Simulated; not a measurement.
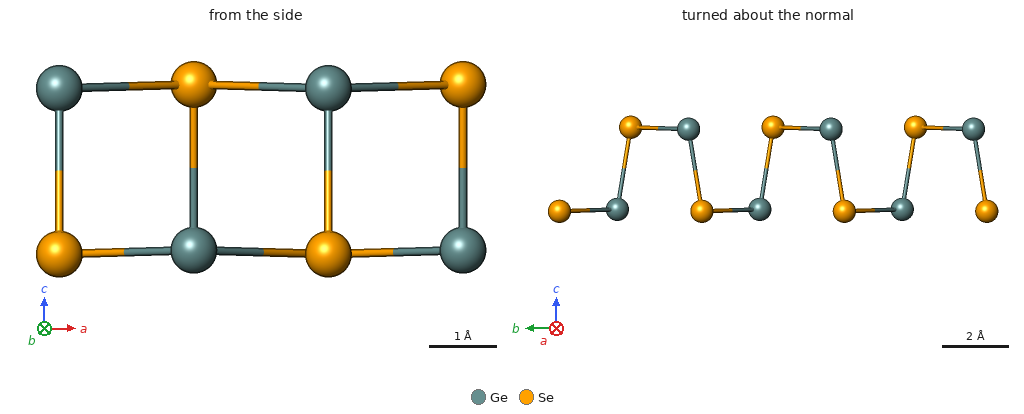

A ball-and-stick picture of a periodic sheet, seen from the side and turned about the normal. The surface normal points up in side views; the vacuum is left out. 2×3 cells are drawn in the plane, with atoms at the edges repeated.

The cell holds 2 Ge, 2 Se.

How is each face terminated?

The top face ends in Ge and Se, the bottom face in Ge and Se. The two faces are alike.

What is the thickness of the slab?

About 2.5 Å from the lowest to the highest atom.

Go down through the slab and list the planes.

Two planes: GeSe / GeSe.

What bonds hold it together?

The coordination shell of Ge holds three Se in a trigonal pyramidal arrangement at about 2.5 to 2.7 Å. Around each Se lie three Ge in a trigonal pyramidal arrangement at about 2.5 to 2.7 Å. The bonds build GeSe layers parallel to the surface.

The initial geometry was a structure as deposited in the Crystallography Open Database, from which a slab or single sheet was cut. The cell was then strained or its atoms displaced on purpose. The atoms were relaxed in a fixed cell with DFT PBE+D3(BJ), scalar-relativistic, plane waves, PAW.

The PBE+D3(BJ) relaxation behind this (4 atoms in its input) took 1.9 min (wall time) on 2 threads of Intel Xeon Platinum 8259CL (Skylake/Cascade Lake), with a peak memory of 1 GiB. The command was `dft run input.yaml --threads 2 --pin off --max-ram 5120MiB --backend cpu --events-out ev --progress --plain --runs-dir out`. The host was shared, and the program was a development build.
